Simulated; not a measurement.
**Geometry relaxation, with input and output: SnS2 (part 2 of 2)**

The same run, continued: SnS2 (slab, 9 atoms in the cell); DFT PBEsol, scalar-relativistic, plane waves, PAW, no spin polarisation; cutoff 420 eV, 8×4×1 k-mesh, Gaussian smearing of 0.05 eV. The structure derives from an entry of the Crystallography Open Database. The input holds or restrains some coordinates. It belongs to a series of runs on one base structure; here: clean slab, lower half held.

Geometry of the input (Å; fractional positions):
```
3.6513  0.0000  0.0000
-1.8257  6.8344  0.0000
0.0000  0.0000  23.1117
S  0.9758  0.9515  0.3678
Sn 0.6070  0.2141  0.3787
S  0.2383  0.4766  0.3896
S  0.5828  0.1656  0.4891
Sn 0.2141  0.4281  0.5000
S  0.8453  0.6907  0.5109
S  0.1898  0.3797  0.6104
Sn 0.8211  0.6422  0.6213
S  0.4524  0.9047  0.6322
```

Log, continued
```
SCF iter   1: F=—  HF=-23160.954960 eV  |F-HF|=—  |Δ(HF+E_count)|=         —  Δρ=5.29e-4  dr2=1.59e-3  ethr=3.02e-5  p=-0.058 e·Å  D=-1.83e-2 V/Å  ΔV_dip=0.42 eV  dr2_dipole=1.80e-4  V_vac-E_F(+/−)=5.85/5.42 eV  ⟨swp⟩=3.0  Hψ=1741  notcnv=0  defer=73
efield: sawtooth ramp at fractional position 0.9800 (handed on by an earlier solve), width 0.0400; the density the first Hamiltonian is built on has a dipole p = -0.058 e·Å; the dipole correction subtracts the counter field D = -1.83e-2 V/Å, which shifts the + side's vacuum level by +0.42 eV against the − side's; the planar-averaged density in the ramp window peaks in size at 4.8e-8 e/Å³
preconditioner: auto → Resta (q_TF=auto, 1.955 Å⁻¹)  ε∞=1.8  [insulator: Δε(μ)=0.978 eV  Ē_g=15.005 eV  σ=0.050 eV  W_gap=1.00  n_scr=70 (ndim 8)  ℏωp=13.7 eV  f_vac=0.585  D(μ)=0.00/eV (n_scr^D=0)  ε∞_Penn≈1.8  vacuum switching on, ρ_ref=1.6e-2 e/Å³]
SCF iter   2: F=—  HF=-23160.954769 eV  |F-HF|=—  |Δ(HF+E_count)|=   1.91e-4  Δρ=2.82e-4  dr2=1.01e-3  ethr=2.04e-6  p=-0.049 e·Å  D=-1.53e-2 V/Å  ΔV_dip=0.35 eV  dr2_dipole=2.93e-4  V_vac-E_F(+/−)=5.80/5.44 eV  ⟨swp⟩=2.1  Hψ=1250  notcnv=0  defer=69
SCF iter   3: F=—  HF=-23160.954668 eV  |F-HF|=—  |Δ(HF+E_count)|=   1.00e-4  Δρ=1.80e-4  dr2=4.51e-4  ethr=1.29e-6  p=-0.058 e·Å  D=-1.81e-2 V/Å  ΔV_dip=0.42 eV  dr2_dipole=1.51e-4  V_vac-E_F(+/−)=5.84/5.42 eV  ⟨swp⟩=2.0  Hψ=1019  notcnv=0  defer=69
SCF iter   4: F=—  HF=-23160.954597 eV  |F-HF|=—  |Δ(HF+E_count)|=   7.13e-5  Δρ=7.23e-5  dr2=4.74e-5  ethr=5.78e-7  p=-0.054 e·Å  D=-1.70e-2 V/Å  ΔV_dip=0.39 eV  dr2_dipole=3.68e-6  V_vac-E_F(+/−)=5.83/5.43 eV  ⟨swp⟩=2.0  Hψ=961  notcnv=0  defer=69
SCF iter   5: F=—  HF=-23160.954762 eV  |F-HF|=—  |Δ(HF+E_count)|=   1.65e-4  Δρ=1.89e-5  dr2=2.12e-6  ethr=6.07e-8  p=-0.054 e·Å  D=-1.69e-2 V/Å  ΔV_dip=0.39 eV  dr2_dipole=1.16e-7  V_vac-E_F(+/−)=5.83/5.44 eV  ⟨swp⟩=2.0  Hψ=1052  notcnv=0  defer=69
SCF iter   6: F=—  HF=-23160.954762 eV  |F-HF|=—  |Δ(HF+E_count)|=   1.68e-7  Δρ=6.47e-6  dr2=3.52e-7  ethr=2.71e-9  p=-0.054 e·Å  D=-1.69e-2 V/Å  ΔV_dip=0.39 eV  dr2_dipole=3.18e-10  V_vac-E_F(+/−)=5.82/5.44 eV  ⟨swp⟩=2.0  Hψ=1150  notcnv=0  defer=69
SCF iter   7: F=-23160.954762 eV  HF=-23160.954762 eV  |F-HF|=1.14e-8  |Δ(HF+E_count)|=   4.63e-8  Δρ=2.58e-6  dr2=3.09e-8  ethr=1.28e-10  p=-0.054 e·Å  D=-1.69e-2 V/Å  ΔV_dip=0.39 eV  dr2_dipole=1.77e-11  V_vac-E_F(+/−)=5.83/5.44 eV  ⟨swp⟩=19.2  Hψ=7639  notcnv=0
SCF 6 converged in 7 iterations: F = -23160.954762 eV  dr2 = 3.09e-8
relax step   6: F+E_penalty+E_count = -23160.95476199 eV  Δ(F+E_penalty+E_count) = -4.525e-4 eV  max|allowed force component| = 2.078e-2 eV/Å  Δτ_max = 0.0243 Å  (7 SCF iters, accepted)
```

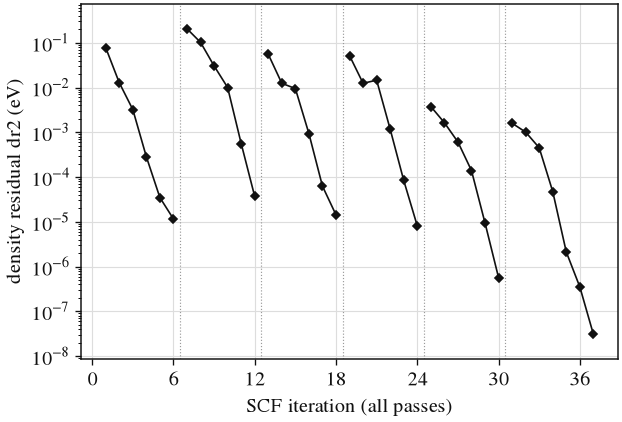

*Convergence of the self-consistent field: density residual dr2 against the SCF iteration. The dotted lines part the SCF passes of the relaxation: geometry steps, rejected trials and re-solves on a re-selected basis.*

The 6 passes take 6 to 7 iterations each, 37 in all.

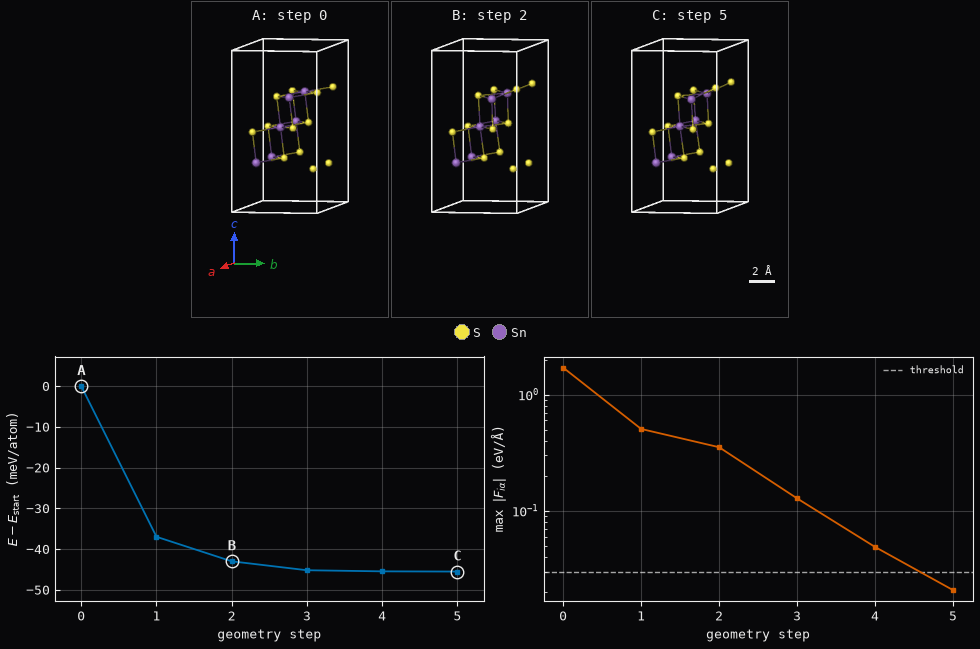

*Frames of the restrained relaxation (ball-and-stick view of the 2 × 1 repeat of the cell, with the vacuum cut short, seen slightly off an axis) above the curves, on which the letters mark them (the first geometry is step 0 here and step 1 in the log).*

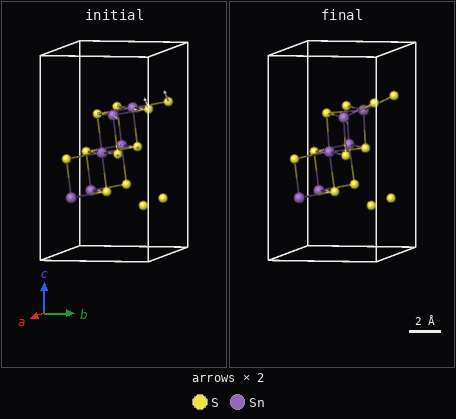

*Before (left) and after (right) the restrained relaxation, at one scale (ball-and-stick view of the 2 × 1 repeat of the cell, with the vacuum cut short, seen slightly off an axis). The white arrows give the displacements, magnified 2 times.*

The largest move is that of S9, 0.42 Å. By element the largest moves are S 0.42 Å, Sn 0.24 Å. The cell stays as it was. Among the contacts that change: Sn8–S9 2.572 → 2.456 Å, S3–Sn5 2.572 → 2.648 Å, S6–Sn8 2.572 → 2.507 Å, S7–Sn8 2.572 → 2.629 Å. Among the angles that change: S7–Sn8–S9 180.0° → 160.8°, S6–Sn8–S9 90.4° → 106.7°, S4–Sn5–S6 180.0° → 174.4°. The energy falls by 45.5 meV per atom in 5 geometry steps. The largest force component left free by the constraints goes from 1.7 to 0.021 eV/Å. (Atoms are counted from 1 in the order of the input.)

```
SCF converged after 7 iterations
Free energy (F): -23160.954762 eV
Harris-Foulkes:  -23160.954762 eV  (|F-HF|=1.14e-8)
Internal energy: -23160.954762 eV  (E = F + TS)
E sigma→0 (E₀):  -23160.954762 eV
Fermi energy:    -1.171382 eV
Dipole field:    D = -0.016866 V/Å  (p = -0.053757 e·Å, saw-weighted, corrected)
Work function:   Φ+ = 5.8250 eV   Φ− = 5.4352 eV
Levels:          The Fermi level and band energies are counted from a zero that moves with the ramp; work functions are not
--- Per-component energies (eV) ---
  E_band       = -991.571567
  E_kinetic    = 1194.815991
  E_local      = -40615.739236  (includes V_loc(G=0)·N_el)
  E_nonlocal   = 86.534344
  E_hartree    = 20132.290819
  E_xc         = -1704.944601
  E_vxc        = -803.591663  (∫ρ·V_xc dr)
  E_paw        = -15715.814150  (= ΣΔE_a)
  E_vpaw       = -1118.186930  (= ΣTr[D̂ρ^β])
  E_aug_tail   = 0.000008  (compensation charges beyond the density's cutoff)
  E_efield     = 0.000453  (sawtooth field / dipole correction)
  E_vefield    = 0.017661  (∫n·V_field dr)
  E_ewald      = 13460.675396
  E_core_change = 1.226215  (= ΣΔE_core)
  E_smearing   = -0.000000  (= −TS)
  E_closure    = 0.000000  (closes the sum)
  Σ components = -23160.954762   (vs F -23160.954762, Δ=0.00e0)
--- Forces (eV/Å), atoms counted from 1 ---
  atom   1  S      0.00011975     1.45642075    -0.40873134
  atom   2  Sn     0.00000766    -1.58619610     0.86038670
  atom   3  S     -0.00012729     0.05464310    -0.44687957
  atom   4  S     -0.00000211     0.07609964     0.02073499
  atom   5  Sn    -0.00000093    -0.00778208    -0.02077780
  atom   6  S      0.00000244     0.00304416     0.00450946
  atom   7  S     -0.00000099     0.00025081    -0.00250686
  atom   8  Sn     0.00000111     0.00248970    -0.00878586
  atom   9  S      0.00000035     0.00095834     0.00205821
  max |Σ_I F_I| component: 7.17e-5 eV/Å
--- Band table (eV; the first three rows and the last of 18) ---
  k-point 0: bands = ["-22.7878", "-22.7135", "-22.7097", "-22.6883", "-22.6720", "-22.6650", "-22.6520", "-22.5932", "-22.5806", "-22.5584", "-22.5497", "-22.5350", "-22.5297", "-22.5193", "-22.5044", "-15.3152", "-14.5042", "-13.5118", "-13.4505", "-13.0299", "-12.8602", "-8.2379", "-7.2632", "-7.0831", "-5.9146", "-4.2051", "-4.0020", "-3.8125", "-3.3522", "-3.2820", "-2.9728", "-2.7128", "-2.6135", "-2.3139", "-2.2524", "-2.0413", "-1.8995", "-1.8677", "-1.7887", "-0.4470", "-0.1422", "0.2555", "1.9354", "2.4903", "2.9259", "3.1672", "3.4139", "3.9735"]
  k-point 1: bands = ["-22.7878", "-22.7135", "-22.7096", "-22.6883", "-22.6720", "-22.6650", "-22.6520", "-22.5932", "-22.5806", "-22.5584", "-22.5497", "-22.5350", "-22.5297", "-22.5193", "-22.5044", "-15.2762", "-14.5056", "-13.5737", "-13.4529", "-13.0445", "-12.8867", "-8.1687", "-7.1368", "-6.8770", "-5.8580", "-4.3417", "-4.1018", "-4.0473", "-3.3683", "-3.3124", "-2.9457", "-2.7430", "-2.7296", "-2.5487", "-2.2555", "-2.2323", "-1.8627", "-1.8014", "-1.7269", "-0.1438", "0.1110", "0.4451", "1.9485", "2.4425", "2.7830", "3.0525", "3.3075", "3.8841"]
  k-point 2: bands = ["-22.7877", "-22.7134", "-22.7096", "-22.6882", "-22.6720", "-22.6650", "-22.6520", "-22.5932", "-22.5806", "-22.5584", "-22.5497", "-22.5350", "-22.5297", "-22.5193", "-22.5044", "-15.2324", "-14.5143", "-13.6355", "-13.4437", "-13.0565", "-12.9245", "-8.0902", "-6.9931", "-6.6539", "-5.8016", "-4.4321", "-4.3506", "-4.0882", "-3.6006", "-3.3866", "-3.1214", "-2.7724", "-2.6669", "-2.5661", "-2.3972", "-2.1390", "-1.8295", "-1.8207", "-1.6742", "0.1138", "0.3022", "0.6237", "1.9584", "2.4616", "2.7114", "2.8909", "3.2466", "3.7768"]
  k-point 17: bands = ["-22.7944", "-22.7428", "-22.6927", "-22.6776", "-22.6682", "-22.6307", "-22.6196", "-22.6157", "-22.6056", "-22.5915", "-22.5888", "-22.5498", "-22.5456", "-22.4779", "-22.4425", "-13.7755", "-13.5095", "-13.3782", "-13.0645", "-12.3377", "-12.1395", "-8.7344", "-8.6636", "-8.5155", "-6.2627", "-5.9211", "-5.5568", "-4.8505", "-4.6435", "-4.4883", "-4.1057", "-3.7953", "-3.5589", "-2.9229", "-2.4026", "-2.1547", "-2.0795", "-1.8816", "-1.6889", "-0.5789", "0.1354", "0.1732", "2.1959", "2.4782", "3.1964", "3.6869", "3.9804", "4.2640"]
--- Relaxed structure (6 steps of the walk, 6 accepted, 0 SCFs on fresh bases) ---
  F+E_penalty+E_count = -23160.95476199 eV   max|allowed force component| = 2.078e-2 eV/Å
  atoms:
    - { symbol: S, position: [0.9757702214999999, 0.9515404429999997, 0.36777853169999997] }
    - { symbol: Sn, position: [0.60703451145, 0.2140690229, 0.37870594859999995] }
    - { symbol: S, position: [0.23829880140000004, 0.47659760279999996, 0.38963336539999993] }
    - { symbol: S, position: [0.582804733, 0.16560946599999998, 0.4890725830999999] }
    - { symbol: Sn, position: [0.21044416754487816, 0.42088653990136093, 0.5030004731485646] }
    - { symbol: S, position: [0.8454635213623436, 0.6909229622511242, 0.5066286161463477] }
    - { symbol: S, position: [0.19702247618955204, 0.39404185625158783, 0.6128611403420654] }
    - { symbol: Sn, position: [0.8353393830235183, 0.6706813733497413, 0.6149387355587383] }
    - { symbol: S, position: [0.44084586629701744, 0.8816941996127238, 0.6490171948168912] }
```

Trajectory as extended XYZ (Å, eV, eV/Å), 6 frames, from step=1 to step=6
```
9
Lattice="3.6513 0.0000 0.0000 -1.8257 6.8344 0.0000 0.0000 0.0000 23.1117" Properties=species:S:1:pos:R:3:forces:R:3 step=1 energy=-23160.54524
S     1.8257    6.5032    8.5000    0.0001   1.4672  -0.4200
Sn    1.8257    1.4630    8.7526    0.0000  -1.7033   0.9340
S     0.0000    3.2573    9.0051   -0.0001   0.1960  -0.7259
S     1.8257    1.1318   11.3033   -0.0001   0.2684  -0.0180
Sn    0.0000    2.9261   11.5559    0.0000   0.0001   0.0012
S     1.8257    4.7203   11.8084    0.0001  -0.2684   0.0166
S     0.0000    2.5949   14.1066    0.0001  -0.1961   0.7249
Sn    1.8257    4.3891   14.3592    0.0000   1.7036  -0.9328
S     0.0000    6.1834   14.6117   -0.0001  -1.4673   0.4196
9
Lattice="3.6513 0.0000 0.0000 -1.8257 6.8344 0.0000 0.0000 0.0000 23.1117" Properties=species:S:1:pos:R:3:forces:R:3 step=2 energy=-23160.87795
S     1.8257    6.5032    8.5000    0.0001   1.4650  -0.4307
Sn    1.8257    1.4630    8.7526    0.0000  -1.6764   0.9450
S     0.0000    3.2573    9.0051   -0.0001   0.1406  -0.6176
S     1.8257    1.1318   11.3033    0.0000   0.2165  -0.0419
Sn    0.0000    2.9106   11.5812    0.0000  -0.5056   0.3489
S     1.8257    4.6936   11.7339    0.0000   0.1647  -0.1967
S     0.0000    2.6224   14.2067    0.0000   0.1327  -0.2704
Sn    1.8257    4.5002   14.2249   -0.0001  -0.2251  -0.1094
S     0.0000    6.0310   14.7330    0.0001   0.2886   0.3729
9
Lattice="3.6513 0.0000 0.0000 -1.8257 6.8344 0.0000 0.0000 0.0000 23.1117" Properties=species:S:1:pos:R:3:forces:R:3 step=3 energy=-23160.93214
S     1.8257    6.5032    8.5000    0.0001   1.4699  -0.4146
Sn    1.8257    1.4630    8.7526    0.0000  -1.6377   0.8766
S     0.0000    3.2573    9.0051   -0.0001   0.0977  -0.5196
S     1.8257    1.1318   11.3033    0.0000   0.0851   0.0189
Sn    0.0000    2.8869   11.6007    0.0000  -0.0657   0.3521
S     1.8257    4.6999   11.7318    0.0000   0.1508  -0.1260
S     0.0000    2.7368   14.1999    0.0000  -0.0227  -0.0878
Sn    1.8256    4.6149   14.2453   -0.0001  -0.1355  -0.2491
S     0.0000    6.1188   14.8868    0.0001   0.0572   0.1494
9
Lattice="3.6513 0.0000 0.0000 -1.8257 6.8344 0.0000 0.0000 0.0000 23.1117" Properties=species:S:1:pos:R:3:forces:R:3 step=4 energy=-23160.95186
S     1.8257    6.5032    8.5000    0.0001   1.4530  -0.4050
Sn    1.8257    1.4630    8.7526    0.0000  -1.5726   0.8459
S     0.0000    3.2573    9.0051   -0.0001   0.0367  -0.4390
S     1.8257    1.1318   11.3033    0.0000   0.0301   0.0164
Sn    0.0000    2.8700   11.6288    0.0000   0.0097  -0.0536
S     1.8257    4.7185   11.6968    0.0000  -0.0172   0.1278
S     0.0000    2.6737   14.1670    0.0000  -0.0220  -0.0801
Sn    1.8256    4.5623   14.2081    0.0000  -0.0140  -0.0150
S     0.0000    5.9785   15.0293    0.0000   0.0973   0.0026
9
Lattice="3.6513 0.0000 0.0000 -1.8257 6.8344 0.0000 0.0000 0.0000 23.1117" Properties=species:S:1:pos:R:3:forces:R:3 step=5 energy=-23160.95431
S     1.8257    6.5032    8.5000    0.0001   1.4578  -0.4134
Sn    1.8257    1.4630    8.7526    0.0000  -1.6054   0.8672
S     0.0000    3.2573    9.0051   -0.0001   0.0692  -0.4578
S     1.8257    1.1318   11.3033    0.0000   0.0851  -0.0043
Sn    0.0000    2.8766   11.6194    0.0000   0.0355   0.0242
S     1.8257    4.7297   11.7185    0.0000  -0.0488  -0.0483
S     0.0000    2.6783   14.1554    0.0000   0.0145   0.0063
Sn    1.8256    4.5707   14.2152    0.0000  -0.0152   0.0212
S     0.0000    6.0058   15.0137    0.0000   0.0073   0.0050
9
Lattice="3.6513 0.0000 0.0000 -1.8257 6.8344 0.0000 0.0000 0.0000 23.1117" Properties=species:S:1:pos:R:3:forces:R:3 step=6 energy=-23160.95476
S     1.8257    6.5032    8.5000    0.0001   1.4564  -0.4087
Sn    1.8257    1.4630    8.7526    0.0000  -1.5862   0.8604
S     0.0000    3.2573    9.0051   -0.0001   0.0546  -0.4469
S     1.8257    1.1318   11.3033    0.0000   0.0761   0.0207
Sn    0.0000    2.8765   11.6252    0.0000  -0.0078  -0.0208
S     1.8257    4.7221   11.7091    0.0000   0.0030   0.0045
S     0.0000    2.6931   14.1643    0.0000   0.0003  -0.0025
Sn    1.8257    4.5837   14.2123    0.0000   0.0025  -0.0088
S     0.0000    6.0259   14.9999    0.0000   0.0010   0.0021
```

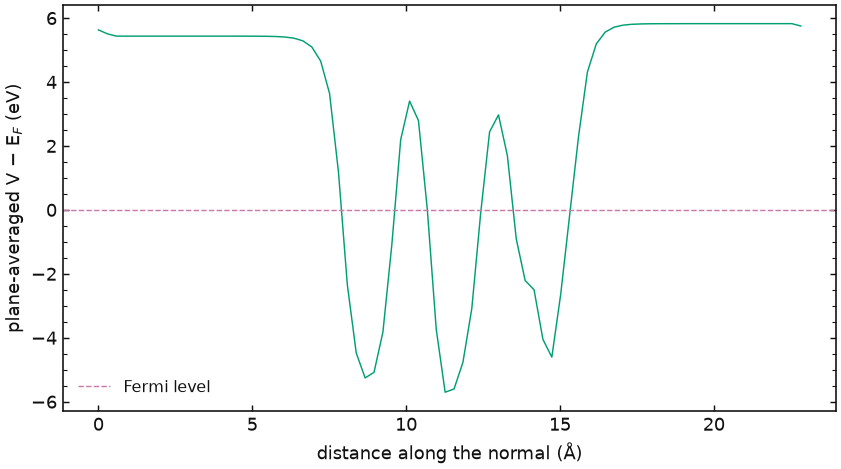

*Plane average of the electrostatic potential energy of an electron across the cell, from the Fermi level.*

The vacuum level lies 5.83 eV above the Fermi level on the upper side and 5.44 eV on the lower.

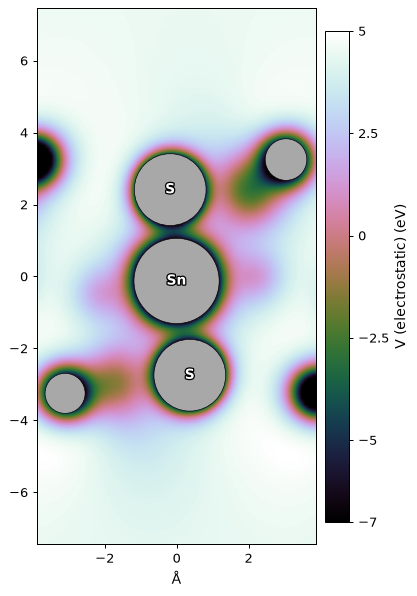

*Electrostatic potential energy of an electron on the (100) plane of the calculation cell, a cut from vacuum to vacuum. Grey discs, where drawn, cover atomic cores.*

The section cuts through S and Sn sites. The fields are those of the smooth PAW valence density.

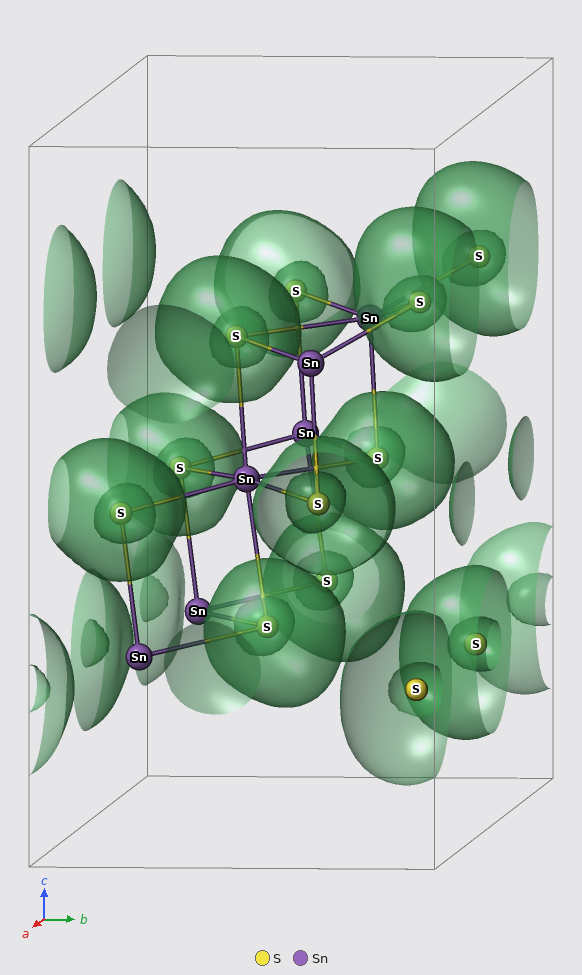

*Isosurface of the ELF at 0.7 (green), seen slightly off an axis. Only the valence region is drawn (cores and ρ < 0.01 e/Å³ removed). Sticks mark near contacts.*

Values along some short contacts: Sn–S (2.46 Å): the ELF is about 0.55 at the midpoint. Sn–S (2.51 Å): the ELF is about 0.55 at the midpoint.

Run time: a run of the PBEsol relaxation behind this (9 atoms in its input) took 57 s of wall time on 2 threads of AMD EPYC 9R45 (Zen 5), with a peak memory of 0.95 GiB. Launch command: `dft run input.yaml --threads 2 --pin off --max-ram 5120MiB --backend cpu --events-out ev --progress --plain --runs-dir out`. The host was shared with other jobs. The program was a development build.
